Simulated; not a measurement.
## Run report: PbI2, single-point calculation

PbI2 (P-3m1, 3 atoms in the cell), computed with DFT, PBEsol, all-electron LAPW, Dirac equation with spin-orbit coupling; levels and slopes on a fine mesh.

The structure derives from an entry of the Crystallography Open Database. It belongs to a series of runs on one base structure; here: spin-orbit coupling on.

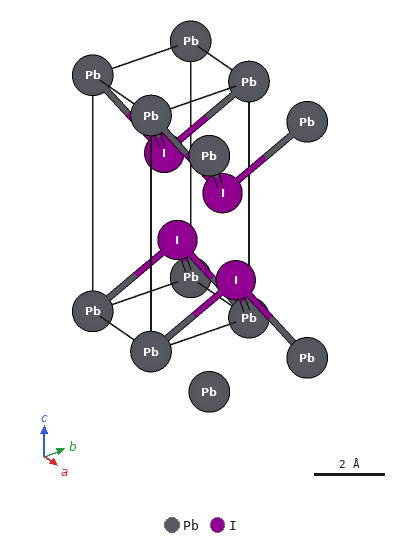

Figure 1. The input geometry (ball-and-stick view of the cell of the calculation, repeated 2 × 1 × 1, seen slightly off an axis). An atom can appear more than once, as a periodic image.

Summary:

| quantity | value |
| --- | --- |
| outcome | converged |
| space group (tolerance 0.01 Å) | P-3m1 (164) |
| electrons in bands (core shells apart) | 86 |
| free energy | −956453.4222 eV |
| Fermi energy | 7.227 eV |
| gap on the k-point mesh | 1.39 eV |
| net moment of the cell | 0.00 μB |
| integrated absolute moment | 0.00 μB |
| pressure | −0.02 GPa |
| largest force (length of the vector) | 0.025 eV/Å |
| hardware | 2 threads of Arm Neoverse V1, 24 GiB of memory available, shared host |
| wall time | 4.5 min (CPU time 8.9 min) |
| peak memory | 0.82 GiB |

The input:
```yaml
crystal:
  lattice:
    - [4.54519461601, 0.0, 0.0]
    - [-2.272597308, 3.93625400261, 0.0]
    - [0.0, 0.0, 7.0652916297]
  atoms:
    - { symbol: Pb, position: [0.0, 0.0, 0.0] }
    - { symbol: I, position: [0.333333333333, 0.666666666667, 0.263247485427] }
    - { symbol: I, position: [0.666666666667, 0.333333333333, 0.736752514573] }
kpoints:
  mp_grid: { grid: [6, 6, 4] }
scf:
  occupations: { method: fixed }
hamiltonian:
  xc: pbesol
  pseudopotentials: { kind: all_electron, lapw: { basis_error: 0.001 } }
magnetization:
  noncollinear: true
  spin_orbit: true
output:
  forces: true
  stress: true
  eigenvalues: true
  eigenstates:
    nscf_kmesh: { grid: [8, 8, 4] }
    de_dk: true
    e_range: [-9, 12.15444528479]
checkpoint:
  write: ck
  write_wavefunctions: false
```

Command:
```bash
dft run input.yaml --threads 2 --pin off --max-ram 6144MiB --backend cpu --events-out ev --progress --plain --runs-dir out
```

Log:
```
LAPW: plane waves up to 6.833 Å⁻¹, error target 1.0e-3 eV per atom; Dirac's equation on spinors; I in spheres of 1.561 Å, 25 of its electrons in bands; Pb in spheres of 1.656 Å, 36 of its electrons in bands (how accurate: hamiltonian.pseudopotentials.lapw.basis_error, Limitations)
Engine: dft, aarch64-unknown-linux-gnu
Pseudopotentials: kind: all_electron
Pseudopotential: Pb, LAPW, valence charge 36, lapw/all_electron/dirac/gaussian/Pb, Dirac's equation, gaussian nucleus
Pseudopotential: I, LAPW, valence charge 25, lapw/all_electron/dirac/gaussian/I, Dirac's equation, gaussian nucleus
Functional definition: PBEsol
  exchange = pbesol_x
  correlation = pbesol_c
davidson cushion auto → on  (no smearing: the cushion is to keep the highest requested band from converging to the state above it; pin scf.eigensolver.cushion to override)
non-collinear run that drives no moment, with spin-orbit: no starting moment large enough to seed its density (crystal.atoms[].spin), no starting occupations that ask for one, no magnetisation constraint and no magnetic field, so the semilocal B_xc is pinned to zero
Crystal: 3 atoms, lattice volume = 126.405 Å³
Basis set: ecut = 177.87645785082222 eV, 687 PW (Γ), exchange–correlation at level 2
Bands: 104, of which v1, the nominal top of the filled ones, is band 86 counted from 1 (85 counted from 0)
Symmetry: 12 space group operations + 12 with time reversal
Magnetic group: BNS 164.86 (UNI 1316), of the structure as read, at distance tolerance 5.0e-5 Å
k-points: 24 of 144
Non-local potential: Pb, projectors of the file, none
Non-local potential: I, projectors of the file, none
Initial density: superposition of atomic densities (chi_scale 0.1, normalization cell, long waves kept (reshape's long-wave potential 0.14 eV rms))
Initial wavefunctions: plane waves of lowest kinetic energy (no species holds an atomic orbital)
Functional: x = pbesol(κ = 0.804, μ = 0.12345679012345678), c = pbesol(β = 0.046)
iter 1 solved again at ethr=5.05e-4 eV; its pass at ethr=1.00e-1 eV (dr2=4.34e-1 eV) is discarded
SCF iter   1: F=—  HF=-956453.545881 eV  |F-HF|=—  |Δ(HF+E_count)|=         —  Δρ=1.08e-2  dr2=4.34e-1  dr2_m=0.00e0 (ungated)  ethr=5.05e-4  |M|=0.00e0 ∫|m|=0.00e0 μB  β_m=0.30  ⟨swp⟩=2.8  Hψ=15535  notcnv=0
preconditioner: auto → Resta (q_TF=auto, 2.559 Å⁻¹)  ε∞=2.4  [insulator: Δε(μ)=1.709 eV  Ē_g=14.862 eV  n_scr=34 (ndim 8)  ℏωp=17.5 eV  f_vac=0.251  ε∞_Penn≈2.4]
spin=Noncollinear: Resta preconditioning applied to the charge; magnetization (m_x, m_y, m_z) channels mix plain (no charge-response kernel on spin).
SCF iter   2: F=—  HF=-956453.448690 eV  |F-HF|=—  |Δ(HF+E_count)|=   9.72e-2  Δρ=7.02e-3  dr2=1.45e-1  dr2_m=0.00e0 (ungated)  ethr=5.04e-4  |M|=0.00e0 ∫|m|=0.00e0 μB  β_m=0.45  ⟨swp⟩=2.2  Hψ=7712  notcnv=0
SCF iter   3: F=—  HF=-956453.420043 eV  |F-HF|=—  |Δ(HF+E_count)|=   2.86e-2  Δρ=2.77e-3  dr2=1.77e-2  dr2_m=0.00e0 (ungated)  ethr=1.68e-4  |M|=0.00e0 ∫|m|=0.00e0 μB  β_m=0.63  ⟨swp⟩=2.0  Hψ=7705  notcnv=0
iter 4 solved again at ethr=7.58e-7 eV; its pass at ethr=2.06e-5 eV (dr2=6.52e-4 eV) is discarded
SCF iter   4: F=—  HF=-956453.421904 eV  |F-HF|=—  |Δ(HF+E_count)|=         —  Δρ=5.53e-4  dr2=6.53e-4  dr2_m=0.00e0 (ungated)  ethr=7.58e-7  |M|=0.00e0 ∫|m|=0.00e0 μB  β_m=0.67  ⟨swp⟩=2.4  Hψ=13249  notcnv=0
the basis was enlarged: its passes take 9.4 MiB over the memory plan, 2 of 2 planned eigensolver slots
SCF iter   5: F=—  HF=-956453.422189 eV  |F-HF|=—  |Δ(HF+E_count)|=   2.85e-4  Δρ=1.03e-4  dr2=2.28e-5  dr2_m=0.00e0 (ungated)  ethr=7.58e-7  |M|=0.00e0 ∫|m|=0.00e0 μB  β_m=0.67  ⟨swp⟩=3.0  Hψ=8158  notcnv=0
SCF iter   6: F=—  HF=-956453.422204 eV  |F-HF|=—  |Δ(HF+E_count)|=   1.43e-5  Δρ=4.32e-5  dr2=3.47e-6  dr2_m=0.00e0 (ungated)  ethr=2.65e-8  |M|=0.00e0 ∫|m|=0.00e0 μB  β_m=0.64  ⟨swp⟩=3.8  Hψ=8515  notcnv=0
SCF iter   7: F=—  HF=-956453.422206 eV  |F-HF|=—  |Δ(HF+E_count)|=   2.58e-6  Δρ=1.92e-5  dr2=7.38e-7  dr2_m=0.00e0 (ungated)  ethr=4.03e-9  |M|=0.00e0 ∫|m|=0.00e0 μB  β_m=0.82  ⟨swp⟩=3.9  Hψ=8499  notcnv=0
SCF iter   8: F=—  HF=-956453.422208 eV  |F-HF|=—  |Δ(HF+E_count)|=   2.02e-6  Δρ=6.49e-6  dr2=1.35e-7  dr2_m=0.00e0 (ungated)  ethr=8.58e-10  |M|=0.00e0 ∫|m|=0.00e0 μB  β_m=0.84  ⟨swp⟩=4.0  Hψ=8743  notcnv=0
SCF iter   9: F=—  HF=-956453.422209 eV  |F-HF|=—  |Δ(HF+E_count)|=   2.51e-7  Δρ=2.15e-6  dr2=1.22e-8  dr2_m=0.00e0 (ungated)  ethr=1.57e-10  |M|=0.00e0 ∫|m|=0.00e0 μB  β_m=0.78  ⟨swp⟩=4.0  Hψ=8737  notcnv=0
SCF iter  10: F=—  HF=-956453.422209 eV  |F-HF|=—  |Δ(HF+E_count)|=   2.33e-8  Δρ=7.74e-7  dr2=1.35e-9  dr2_m=0.00e0 (ungated)  ethr=1.42e-11  |M|=0.00e0 ∫|m|=0.00e0 μB  β_m=0.85  ⟨swp⟩=4.0  Hψ=8714  notcnv=0
SCF iter  11: F=—  HF=-956453.422209 eV  |F-HF|=—  |Δ(HF+E_count)|=   2.79e-9  Δρ=2.85e-7  dr2=2.38e-10  dr2_m=0.00e0 (ungated)  ethr=1.30e-11 (applied; sched 1.57e-12)  |M|=0.00e0 ∫|m|=0.00e0 μB  β_m=0.87  ⟨swp⟩=4.0  Hψ=8252  notcnv=0
SCF iter  12: F=—  HF=-956453.422209 eV  |F-HF|=—  |Δ(HF+E_count)|=  2.33e-10  Δρ=1.19e-7  dr2=4.44e-11  dr2_m=0.00e0 (ungated)  ethr=1.25e-11 (applied; sched 1.00e-12)  |M|=0.00e0 ∫|m|=0.00e0 μB  β_m=0.79  ⟨swp⟩=3.2  Hψ=7962  notcnv=0
SCF iter  13: F=-956453.422209 eV  HF=-956453.422209 eV  |F-HF|=2.33e-10  |Δ(HF+E_count)|=  6.98e-10  Δρ=3.48e-8  dr2=3.06e-12  dr2_m=0.00e0 (ungated)  ethr=1.21e-11 (applied; sched 1.00e-12)  |M|=0.00e0 ∫|m|=0.00e0 μB  ⟨swp⟩=3.0  Hψ=7773  notcnv=0
SCF 1 converged in 13 iterations: F = -956453.422209 eV  dr2 = 3.06e-12
```

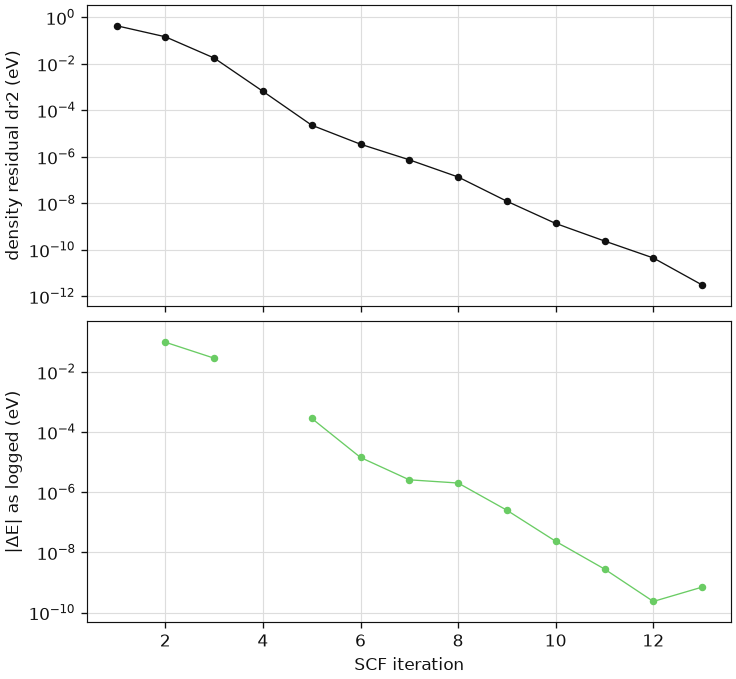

Figure 2. Convergence of the self-consistent field: density residual dr2 and size of the energy change against the SCF iteration. The residual falls at every step.

```
NSCF: frozen V_eff on 35 k-points
SCF converged after 13 iterations
Magnetization: |M| = 0.0000 μB,  M = (+0.0000, +0.0000, +0.0000) μB
Absolute magnetization: 0.0000 μB (∫|m|)
  site 0: m = (+0.0000, +0.0000, +0.0000) μB, |m| = 0.0000 μB  (R = 1.66 Å)
  site 1: m = (+0.0000, +0.0000, +0.0000) μB, |m| = 0.0000 μB  (R = 1.56 Å)
  site 2: m = (+0.0000, +0.0000, +0.0000) μB, |m| = 0.0000 μB  (R = 1.56 Å)
Free energy (F): -956453.422209 eV
Harris-Foulkes:  -956453.422209 eV  (|F-HF|=2.33e-10)
Internal energy: -956453.422209 eV  (E = F + TS)
E sigma→0 (E₀):  -956453.422209 eV
Fermi energy:    7.226580 eV
--- Per-component energies (eV) ---
  E_band       = -5204.095365
  E_kinetic    = 1072203.901604
  E_xc         = -20188.805658
  E_electrostatic = -2008468.518155  (all electrons and nuclei)
  E_smearing   = -0.000000  (= −TS)
  E_closure    = 0.000000  (closes the sum)
  E_atoms      = -956444.055606  (free atoms, spherical and without spin; not in F)
  Σ components = -956453.422209   (vs F -956453.422209, Δ=0.00e0)
  Basis errors (estimates in eV, not in F): energy 4.6e-4 per atom: plane waves 4.2e-4 (2.3e-4 summed), levels above the bands 0.0e0, relativity 8.2e-8, radial functions 3.9e-5, core shells 7.6e-9; eigenvalues (radial functions only) 3.8e-5; not estimated: angular momenta, meshes, grids; target (lapw.basis_error) 1.0e-3; muffin-tin radii I 1.561 Å, Pb 1.656 Å
--- Forces (eV/Å), atoms counted from 1 ---
  atom   1  Pb     0.00000000     0.00000000     0.00000000
  atom   2  I      0.00000000     0.00000000     0.02526636
  atom   3  I     -0.00000000    -0.00000000    -0.02526636
  max |Σ_I F_I| component: 5.78e-19 eV/Å
--- Stress (GPa, compression-positive) ---
       -0.070567       0.000000      -0.000000
        0.000000      -0.070567       0.000000
       -0.000000       0.000000       0.072137
  P = ⅓ Tr σ = -0.0230 GPa (-0.230 kbar)
--- Band table (eV; the first three rows and the last of 24) ---
  k-point 0: bands = ["-166.7521", "-166.7521", "-166.7521", "-166.7521", "-131.1992", "-131.1992", "-122.8612", "-122.8612", "-122.8590", "-122.8590", "-122.8587", "-122.8587", "-121.5035", "-121.5035", "-121.5035", "-121.5035", "-117.8296", "-117.8296", "-117.8276", "-117.8276", "-117.8270", "-117.8270", "-117.8261", "-117.8261", "-110.5321", "-110.5321", "-110.5321", "-110.5321", "-110.5290", "-110.5290", "-110.5290", "-110.5290", "-89.7721", "-89.7721", "-67.3588", "-67.3588", "-67.3580", "-67.3580", "-37.8078", "-37.8078", "-37.8076", "-37.8076", "-37.8045", "-37.8045", "-37.8045", "-37.8045", "-36.0925", "-36.0925", "-36.0923", "-36.0923", "-36.0916", "-36.0916", "-36.0914", "-36.0914", "-36.0882", "-36.0882", "-36.0882", "-36.0882", "-10.3119", "-10.3119", "-10.3070", "-10.3070", "-7.7474", "-7.7474", "-7.7334", "-7.7334", "-7.7242", "-7.7242", "-5.1605", "-5.1605", "-4.4525", "-4.4525", "0.2375", "0.2375", "5.2914", "5.2914", "5.4384", "5.4384", "6.2693", "6.2693", "6.4274", "6.4274", "6.4817", "6.4817", "6.5994", "6.5994", "8.7959", "8.7959", "10.2642", "10.2642", "10.9649", "10.9649", "13.2994", "13.2994", "14.4362", "14.4362", "14.8538", "14.8538", "14.9425", "14.9425", "15.0020", "15.0020", "15.8030", "15.8030"]
  k-point 1: bands = ["-166.7521", "-166.7521", "-166.7521", "-166.7521", "-131.1992", "-131.1992", "-122.8612", "-122.8612", "-122.8590", "-122.8590", "-122.8587", "-122.8587", "-121.5035", "-121.5035", "-121.5035", "-121.5035", "-117.8296", "-117.8296", "-117.8276", "-117.8276", "-117.8270", "-117.8270", "-117.8261", "-117.8261", "-110.5321", "-110.5321", "-110.5321", "-110.5321", "-110.5290", "-110.5290", "-110.5290", "-110.5290", "-89.7721", "-89.7721", "-67.3588", "-67.3588", "-67.3580", "-67.3580", "-37.8078", "-37.8078", "-37.8077", "-37.8077", "-37.8045", "-37.8045", "-37.8045", "-37.8045", "-36.0925", "-36.0925", "-36.0923", "-36.0923", "-36.0916", "-36.0916", "-36.0914", "-36.0914", "-36.0882", "-36.0882", "-36.0882", "-36.0882", "-10.3119", "-10.3119", "-10.3070", "-10.3070", "-7.7474", "-7.7474", "-7.7334", "-7.7334", "-7.7241", "-7.7241", "-5.0978", "-5.0978", "-4.5430", "-4.5430", "0.3297", "0.3297", "4.9815", "4.9815", "5.6505", "5.6505", "5.9850", "5.9850", "6.3377", "6.3377", "6.5900", "6.5900", "6.9831", "6.9831", "8.7101", "8.7101", "10.1592", "10.1592", "10.8665", "10.8665", "13.4508", "13.4508", "14.2537", "14.2537", "14.6031", "14.6031", "14.6594", "14.6594", "15.5080", "15.5080", "16.0857", "16.0857"]
  k-point 2: bands = ["-166.7521", "-166.7521", "-166.7521", "-166.7521", "-131.1992", "-131.1992", "-122.8612", "-122.8612", "-122.8590", "-122.8590", "-122.8587", "-122.8587", "-121.5035", "-121.5035", "-121.5035", "-121.5035", "-117.8296", "-117.8296", "-117.8276", "-117.8276", "-117.8270", "-117.8270", "-117.8261", "-117.8261", "-110.5321", "-110.5321", "-110.5321", "-110.5321", "-110.5290", "-110.5290", "-110.5290", "-110.5290", "-89.7721", "-89.7721", "-67.3588", "-67.3588", "-67.3580", "-67.3580", "-37.8078", "-37.8078", "-37.8077", "-37.8077", "-37.8045", "-37.8045", "-37.8045", "-37.8045", "-36.0925", "-36.0925", "-36.0924", "-36.0924", "-36.0916", "-36.0916", "-36.0914", "-36.0914", "-36.0882", "-36.0882", "-36.0882", "-36.0882", "-10.3119", "-10.3119", "-10.3070", "-10.3070", "-7.7474", "-7.7474", "-7.7334", "-7.7334", "-7.7241", "-7.7241", "-5.0066", "-5.0066", "-4.6611", "-4.6611", "0.4249", "0.4249", "4.7759", "4.7759", "5.7681", "5.7681", "5.8390", "5.8390", "6.2958", "6.2958", "6.6509", "6.6509", "7.2266", "7.2266", "8.6169", "8.6169", "10.0583", "10.0583", "10.7735", "10.7735", "13.3891", "13.3891", "14.3896", "14.3896", "14.4419", "14.4419", "14.8722", "14.8722", "15.3708", "15.3708", "15.7961", "15.7961"]
  k-point 23: bands = ["-166.7521", "-166.7521", "-166.7521", "-166.7521", "-131.1992", "-131.1992", "-122.8612", "-122.8612", "-122.8590", "-122.8590", "-122.8587", "-122.8587", "-121.5035", "-121.5035", "-121.5035", "-121.5035", "-117.8296", "-117.8296", "-117.8276", "-117.8276", "-117.8270", "-117.8270", "-117.8261", "-117.8261", "-110.5321", "-110.5321", "-110.5321", "-110.5321", "-110.5290", "-110.5290", "-110.5290", "-110.5290", "-89.7721", "-89.7721", "-67.3588", "-67.3588", "-67.3581", "-67.3581", "-37.8077", "-37.8077", "-37.8077", "-37.8077", "-37.8044", "-37.8044", "-37.8044", "-37.8044", "-36.0924", "-36.0924", "-36.0924", "-36.0924", "-36.0915", "-36.0915", "-36.0915", "-36.0915", "-36.0881", "-36.0881", "-36.0881", "-36.0881", "-10.3115", "-10.3115", "-10.3104", "-10.3104", "-7.7618", "-7.7618", "-7.7571", "-7.7571", "-7.7145", "-7.7145", "-4.3490", "-4.3490", "-4.3418", "-4.3418", "-0.3058", "-0.3058", "3.9288", "3.9288", "4.0215", "4.0215", "4.2790", "4.2790", "6.1470", "6.1470", "6.3108", "6.3108", "7.0550", "7.0550", "9.7549", "9.7549", "10.6683", "10.6683", "11.3653", "11.3653", "13.9999", "13.9999", "14.6988", "14.6988", "14.7176", "14.7176", "15.1467", "15.1467", "15.8078", "15.8078", "15.9495", "15.9495"]
--- Fermi surface from the table of eigenstates not read: on its mesh, or on one of the eight of every second point, the electrons fill whole bands (an insulator's do; a metal wants a denser output.eigenstates.nscf_kmesh) ---
```

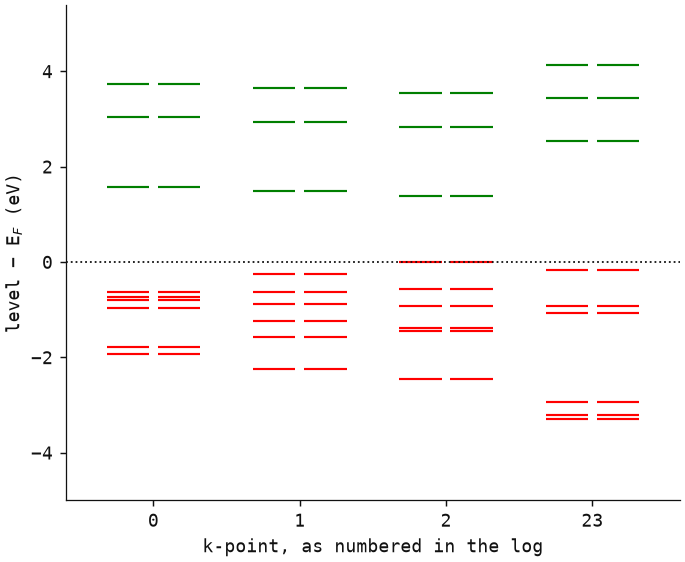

Figure 3. Kohn–Sham levels near the Fermi level (dotted) at the few k-points that the log prints; levels within 0.02 eV of each other stand side by side. Among these points the highest filled and lowest empty levels are 1.39 eV apart, which is the gap on the mesh.
